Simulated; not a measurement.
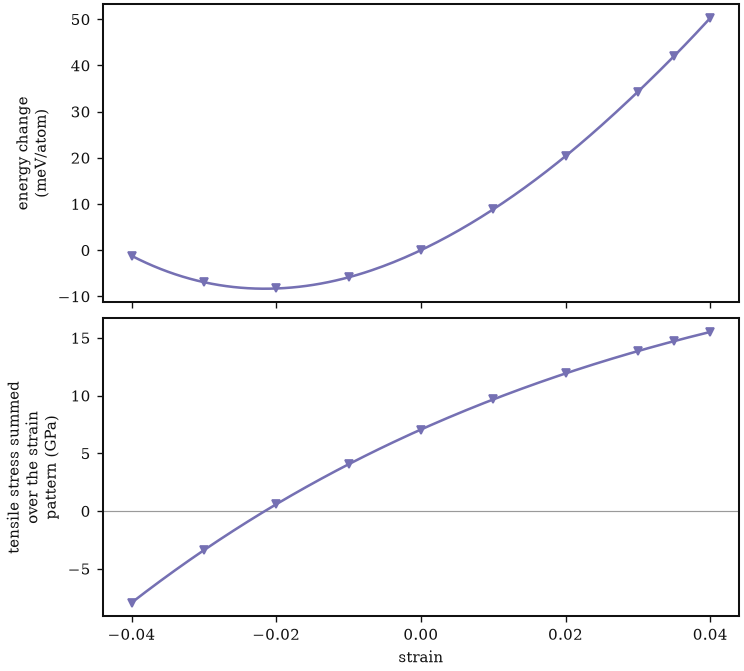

The picture above shows the energy change and tensile stress summed over the strain pattern against strain for KCdF₃, space group Pm-3m (No. 221).

Cell as given: a = 4.382 Å, b = 4.382 Å, c = 4.382 Å, α = 90.00°, β = 90.00°, γ = 90.00°; 5 atoms.

Computed with an electronic-structure code: homogeneous strain of a crystal along one Voigt pattern with engineering shear, fractional coordinates fixed, by plane-wave density functional theory with PAW datasets, free energies less that of the undisturbed cell; scalar-relativistic. Level: LDA, no spin polarisation.

| setting | value |
| --- | --- |
| wave cutoff | 420 eV |
| k mesh | 6×6×6 |
| occupations | Gaussian |
| smearing width | 0.05 eV |
| k shift | (0, 0, 0) (mesh steps) |
| start | as given |
| strain pattern | (1, 1, 0, 0, 0, 0) (xx yy zz yz xz xy with engineering shear) |

Tabulate the plotted points.

```csv
strain,energy change (meV/atom),tensile stress summed over the strain pattern (GPa)
-0.040,-1.21,-7.9
-0.030,-6.93,-3.4
-0.020,-8.30,0.6
-0.010,-5.88,4.0
0.000,0.00,7.1
0.010,8.85,9.7
0.020,20.37,11.9
0.030,34.32,13.9
0.035,42.03,14.7
0.040,50.29,15.5
```

Keep in mind: reference crystal is not relaxed.

Timing: 10 of the runs behind this (LDA single point; inputs of 5 atoms) needed 1.6 to 4 s of wall time each (median 3.3 s), on one thread (processor not recorded). The program was a development build.
